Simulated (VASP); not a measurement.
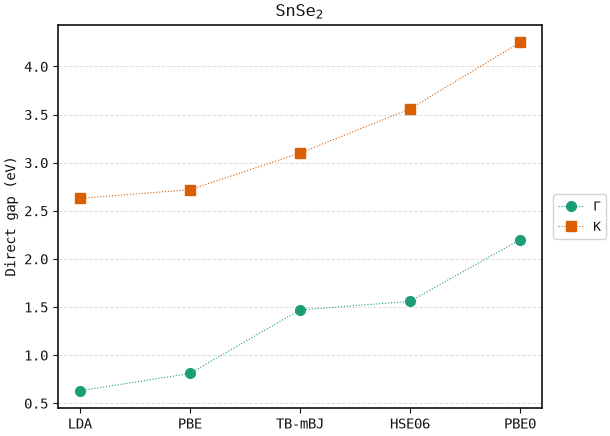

Direct gap at each named k point, by several methods on one cell of CdI2-type SnSe₂, space group P-3m1 (No. 164), 3 atoms in the cell; a = 3.841 Å, c = 6.007 Å (hexagonal axes). All runs are without spin-orbit coupling and carry no moments. The smallest gap is indirect or lies off these points.

Question: Does PBE0 open these direct gaps by one amount over PBE?

Answer: The shifts are +1.39 eV at Γ and +1.53 eV at K: a spread of 0.14 eV on a mean of 1.46 eV, so one shift describes them well.

Question: How do the methods rank at Γ?

Answer: From low to high: LDA 0.63, PBE 0.81, TB-mBJ 1.47, HSE06 1.56, PBE0 2.20 eV. Too close to rank are TB-mBJ against HSE06 (different meshes).

| method | program | Γ (eV) | K (eV) |
| --- | --- | --- | --- |
| LDA | VASP | 0.63 | 2.63 |
| PBE | VASP | 0.81 | 2.72 |
| TB-mBJ | VASP | 1.47 | 3.10 |
| HSE06 | VASP | 1.56 | 3.56 |
| PBE0 | VASP | 2.20 | 4.25 |

Settings. LDA: VASP PAW LDA potentials, release 64 (Sn_d, Se), 9×9×5 k mesh, 520 eV cutoff, Gaussian smearing of 0.03 eV (VASP 6.6.1). PBE: PBE with D3(BJ) dispersion, VASP PAW PBE potentials, release 64 (Sn_d, Se), 9×9×5 k mesh, 600 eV cutoff, Gaussian smearing of 0.03 eV (VASP 6.6.1). TB-mBJ: VASP PAW PBE potentials, release 64 (Sn_d, Se), 9×9×5 k mesh, 520 eV cutoff, Gaussian smearing of 0.03 eV (VASP 6.6.1). HSE06: VASP PAW PBE potentials, release 64 (Sn_d, Se), 6×6×3 k mesh, 520 eV cutoff, Gaussian smearing of 0.03 eV (VASP 6.6.1). PBE0: VASP PAW PBE potentials, release 64 (Sn_d, Se), 6×6×3 k mesh, 520 eV cutoff, Gaussian smearing of 0.03 eV (VASP 6.6.1).

These are five of the 7 methods that were run on this cell. Spin-orbit coupling is left out, which matters for Sn and Se. The cell was derived from a database entry in an earlier step, so it needn't be the measured one. TB-mBJ, HSE06 and PBE0: the PAW data sets were made with another functional. LDA, GGA and most meta-GGA functionals understate gaps. HSE06 and PBE0: the k mesh is thin for exact exchange. TB-mBJ: this is a model potential built to give gaps, with no total energy. Over all k points computed the smallest gap is 0.27 eV in LDA, 0.43 eV in PBE (mesh alone), 0.95 eV in TB-mBJ, 1.18 eV in HSE06 (mesh alone) and 1.84 eV in PBE0 (mesh alone), and a mesh with an odd division can miss a smaller one.

Wall time of the runs with 3 atoms in the input: PBE+D3(BJ) cell relaxation, 24 s on 2 MPI ranks; LDA band structure, 53 s on 2 MPI ranks; TB-mBJ band structure, 1.9 min on 2 MPI ranks; PBE0 band structure, 6.9 min on 4 MPI ranks; HSE06 band structure, 7.9 min on 4 MPI ranks. They ran on Intel Xeon 6975P-C (Granite Rapids). Launch command of the longest: `mpirun -np 4 vasp_std > vasp.out`. This isn't a like-for-like benchmark. The hosts were shared with other jobs, which can slow a run.
